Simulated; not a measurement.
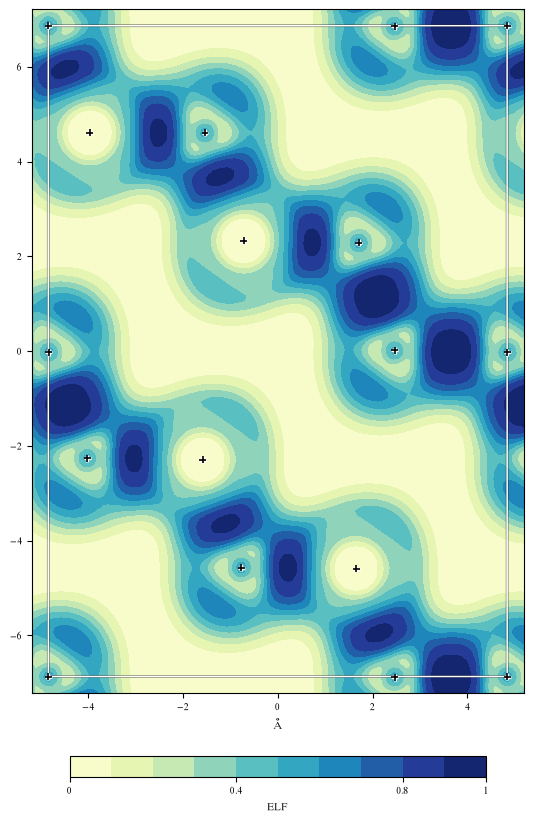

The ELF on a plane through atoms (crosses mark nuclei in the plane).

Theory: DFT PBE, scalar-relativistic, plane waves, PAW.

Candidates:
A. SrTiO$_{3}$, a = 3.94 Å, b = 3.94 Å, c = 4.05 Å, α = 90.00°, β = 90.00°, γ = 90.00°. Space group P4/mmm; changed on purpose from its base cell (strain +0.000 along x and y, +0.030 along z, atoms carried along); computed pressure about −5 GPa in this cell; computed without spin polarisation.
B. SiGe, a = 7.93 Å, b = 7.93 Å, c = 9.68 Å, α = 90.00°, β = 90.01°, γ = 119.97°. Space group P1; a generated structure, not necessarily the stable one.

Which system is this?

Candidate B: SiGe on the (110) plane of the conventional cell, which holds Si and Ge. Si–Si (2.37 Å): the ELF peaks at about 0.95 between the atoms, as expected for localised, covalent bonding. Si–Ge (2.42 Å): the ELF peaks at about 0.90 between the atoms; a shared electron pair.

Cost: of two timed runs behind this (PBE single point; inputs of 5 to 24 atoms), the shorter took 2.3 s of wall time and the longer 63 s, on 2 to 4 threads of Intel Xeon 6975P-C (Granite Rapids). The hosts were shared with other jobs. The program was a development build.
